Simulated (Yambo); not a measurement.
System: diamond-type Si, space group Fd-3m, 2 atoms in the primitive cell; cubic a = 5.444 Å. Starting point: PBE, PseudoDojo 0.4.1 SR PBE standard, no spin polarisation, no spin-orbit coupling, 8×8×8 k mesh, 490 eV cutoff, fixed occupations (Yambo 5.3.0). Many-body step: HF with cutoff of exchange and Vxc 36 Ry.

In PBE the smallest gap over these k points is 0.62 eV, with direct gaps of 2.55 eV at Γ and 3.22 eV at (0.00, 0.38, 0.38).

**What does HF give?**

Over the k points that were corrected, the smallest gap goes from 0.62 eV in PBE (Γ to (0.00, 0.38, 0.38)) to 5.50 eV in HF (Γ to (0.00, 0.38, 0.38)), a change of +4.88 eV (+780 %). Counted from the valence top, the lowest empty level moves by +5.49 eV at Γ and +4.88 eV at (0.00, 0.38, 0.38): a spread of 0.61 eV on a mean of 5.18 eV, so one scissor shift doesn't describe this level. The top filled level also moves against the valence top, by −1.19 eV at (0.00, 0.38, 0.38).

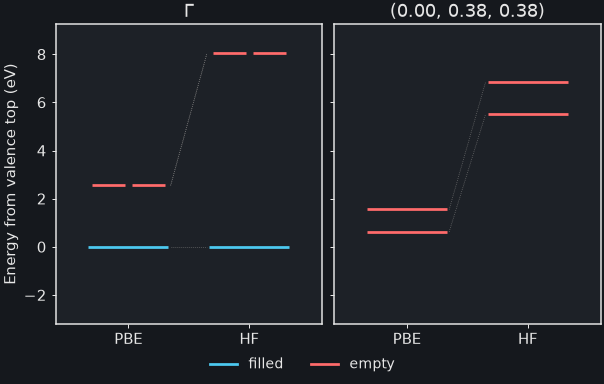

Levels at Γ and (0.00, 0.38, 0.38) in PBE and in HF, each set counted from its own valence top. Only the states that were corrected are drawn, so degenerate partners can be missing.

| k point | PBE direct gap (eV) | HF direct gap (eV) |
| --- | --- | --- |
| Γ | 2.55 | 8.04 |
| (0.00, 0.38, 0.38) | 3.22 | 9.28 |

Hartree-Fock has no screening and overstates gaps by far.

Timing: the Yambo run behind this (2 atoms in its input) took 1.1 s of wall time on one thread of Arm Neoverse V2. The host was shared with other jobs. The ground-state run before it isn't counted.
